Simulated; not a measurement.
```
Ti Zr O
1.0
    -5.11583   -5.11583    5.11583
     5.11583    5.11583    5.11583
    -5.11583    5.11583   -5.11583
Ti Zr O
1 15 32
Direct
  0.25000 0.50000 0.25000
  0.49771 0.50000 0.00229
  0.25000 0.74771 0.00229
  0.75000 0.50000 0.75000
  0.49771 0.74771 0.74541
  0.25000 0.00000 0.75000
  0.00229 0.50000 0.49771
  0.74541 0.74771 0.49771
  0.49771 0.99541 0.49771
  0.25000 0.25229 0.49771
  0.00229 0.74771 0.25000
  0.75000 0.00000 0.25000
  0.49771 0.25229 0.25000
  0.00229 0.00459 0.00229
  0.75459 0.25229 0.00229
  0.00229 0.25229 0.75459
  0.00057 0.25057 0.00057
  0.25000 0.25012 0.75022
  0.00012 0.50000 0.75022
  0.49988 0.25010 0.49988
  0.25000 0.50000 0.49943
  0.00010 0.74988 0.49988
  0.75022 0.25012 0.25000
  0.49943 0.50000 0.25000
  0.25000 0.74943 0.25000
  0.00012 0.00022 0.25000
  0.75022 0.50000 0.00012
  0.49988 0.74988 0.00010
  0.25000 0.00022 0.00012
  0.74978 0.74990 0.74978
  0.49990 0.99978 0.74978
  0.74978 0.99978 0.49990
  0.00012 0.74990 0.00012
  0.25000 0.74988 0.74978
  0.00010 0.00022 0.75022
  0.49943 0.74943 0.49943
  0.25000 0.99978 0.49988
  0.00012 0.25012 0.49990
  0.74978 0.74988 0.25000
  0.49988 0.99978 0.25000
  0.25000 0.25057 0.25000
  0.00057 0.50000 0.25000
  0.75022 0.00022 0.00010
  0.49990 0.25012 0.00012
  0.25000 0.50000 0.00057
  0.75022 0.25010 0.75022
  0.49988 0.50000 0.74978
  0.74978 0.50000 0.49988
```

Spin-polarised.

The calculation used an electronic-structure code, DFT PBE, scalar-relativistic, plane waves, PAW.

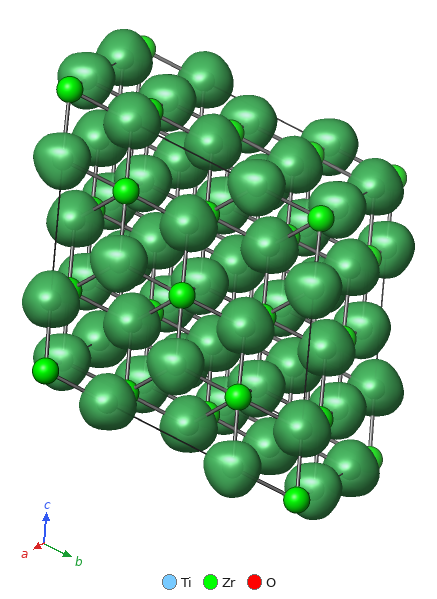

Zr15TiO32 (cell charge −1, with a compensating background) (cell with a defect). Isosurface of the electron localisation function at 0.65 (green), seen slightly off an axis. Core shells and regions of very low density are left out. Sticks mark near contacts.

Core electrons are frozen (PAW), and the valence fields are smoothed inside the atomic spheres.

> What do the ELF domains correspond to?

At this value the surface marks out 32 regions wrapped around O (the valence shell of each), counted in one cell of 48 atoms. Any copies at cell faces, edges or corners count once. Profiles from the grid: Zr–O (2.19 Å): the ELF peaks at about 0.85 in the valence shell of O, 0.6 Å from its nucleus, and drops to about 0.20 between the two atoms (no localised pair shows between them). Ti–O (2.21 Å): the ELF peaks at about 0.85 in the valence shell of O, 0.7 Å from its nucleus, and is about 0.15 at the midpoint (no shared electron pair shows on this line).

> Which magnetic arrangement did the calculation end in?

A single local moment; site moments Ti: +0.7 μB in one cell of 48 atoms.

Run time: the PBE relaxation behind this (48 atoms in its input) took 40 s of wall time on 4 threads of Arm Neoverse V1, with a peak memory of 2.3 GiB. Command: `dft run input.yaml --threads 4 --pin off --max-ram 6144MiB --backend cpu --events-out ev --progress --plain --runs-dir out`. The host was shared with other jobs. The program was a development build.
